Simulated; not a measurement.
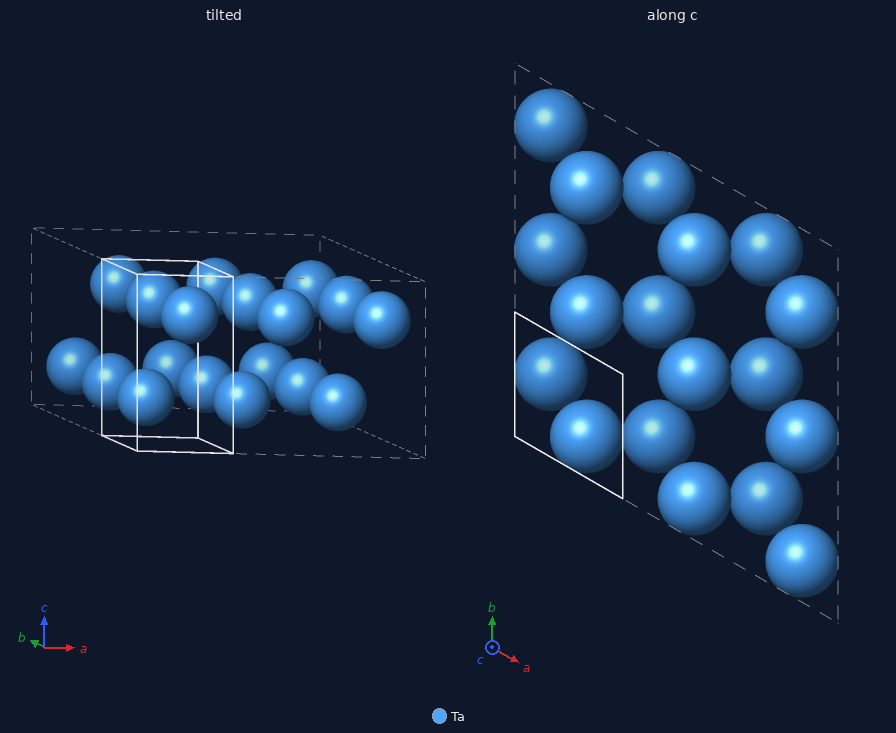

An orthographic spheres-only view of the structure, slightly off an axis and along the c axis. The picture spans 3×3×1 cells, one conventional unit cell being drawn with solid lines.

Ta, space group P6_3/mmc (No. 194), a = 2.90 Å, b = 2.90 Å, c = 5.35 Å, α = 90.00°, β = 90.00°, γ = 120.00°.

Calculation details: DFT LDA, scalar-relativistic, plane waves, PAW; E_cut = 420 eV, an 18×18×10 mesh of k-points, Gaussian smearing of 0.15 eV, no spin polarisation.

### Is the electronic structure metallic or gapped?

No gap: in this calculation bands cross the Fermi level.

### Which way would the volume go on relaxing?

The computed pressure is -16.5 GPa (stretched: it would shrink). The stress isn't hydrostatic: its largest component is 18.9 GPa in size.

Origin of the cell: a structure listed in the Materials Project. The cell was then strained or its atoms displaced on purpose. The program was used for an electronic-structure calculation on it.

At this level of theory the cell isn't at rest (stretched, at -16 GPa), so its distances can differ from those at equilibrium, the more so the softer the solid.

Run time: the LDA single point behind this (2 atoms in its input) took 3.4 s (wall time) on one thread (processor not recorded). The program was a development build.
